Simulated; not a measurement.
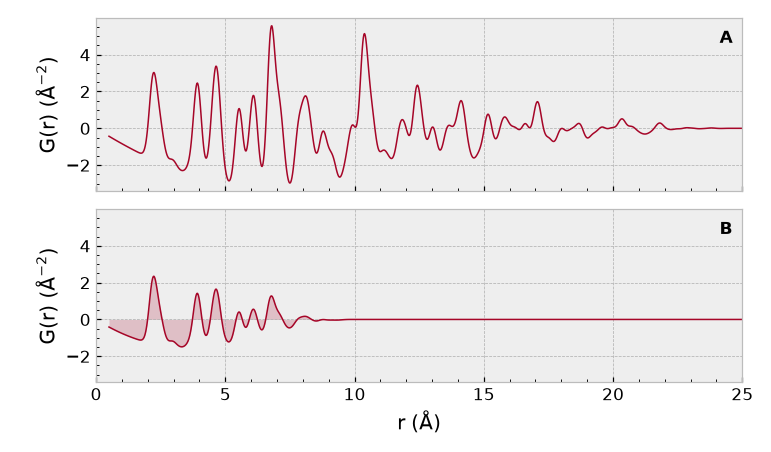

Simulated X-ray pair distribution function, G(r) = R(r)/r − 4πρ₀r, summed over the atomic distances of the structure with each pair weighted by the product of the atomic numbers (X-ray weights at Q = 0); every distance is a Gaussian of σ = 0.15 Å, for spherical particles of Na3PaF8 with the bulk structure: the bulk G(r) is multiplied by the envelope of a sphere of diameter D, 1 − 3r/2D + r³/2D³, with no surface relaxation. The number density is 0.0707 atoms per Å³. Basis of the simulation: coordinates from a relaxation at fixed volume with DFT PBE, scalar-relativistic, plane waves, PAW.

**The diameters are 10 and 25 Å. Which curve belongs to which?**

curve A: 25 Å; curve B: 10 Å. The smaller the particle, the sooner the oscillations die out.

Timing: the PBE fixed-volume relaxation behind this (12 atoms in its input) needed 15 s on 8 threads (processor not recorded). The program was a development build.
